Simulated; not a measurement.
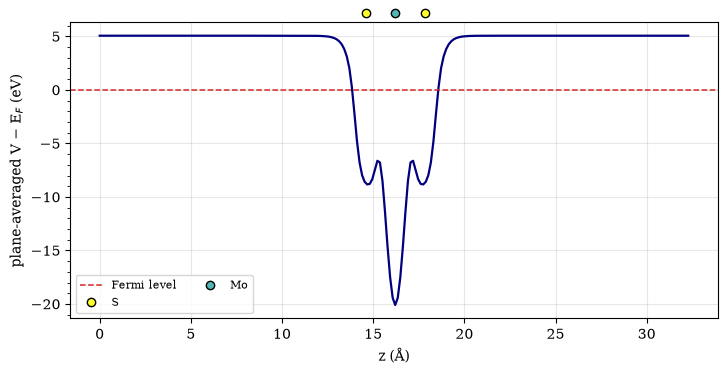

*MoS₂ (slab). Plane average of the electrostatic potential (local pseudopotential plus Hartree) felt by an electron across the slab. Circles mark the heights of the atoms.*

Computed without spin polarisation.

Level of theory: DFT PBE+D3(BJ), scalar-relativistic, plane waves, PAW.

> Read off the work function of this surface.

The potential is flat in the vacuum, 5.06 eV above the Fermi level; this is the work function, the same on both faces.

> What are the slab's thickness and the vacuum gap?

The outermost nuclei are 3.2 Å apart, in 3 atomic planes; the rest of the cell's height, 29.2 Å, is vacuum.

Cost: the PBE+D3(BJ) single point behind this (3 atoms in its input) took 30 s of wall time on 2 threads of AMD EPYC 7R43 (Zen 3), with a peak memory of 0.75 GiB. The host was shared, so the time is rough. The program was a development build.
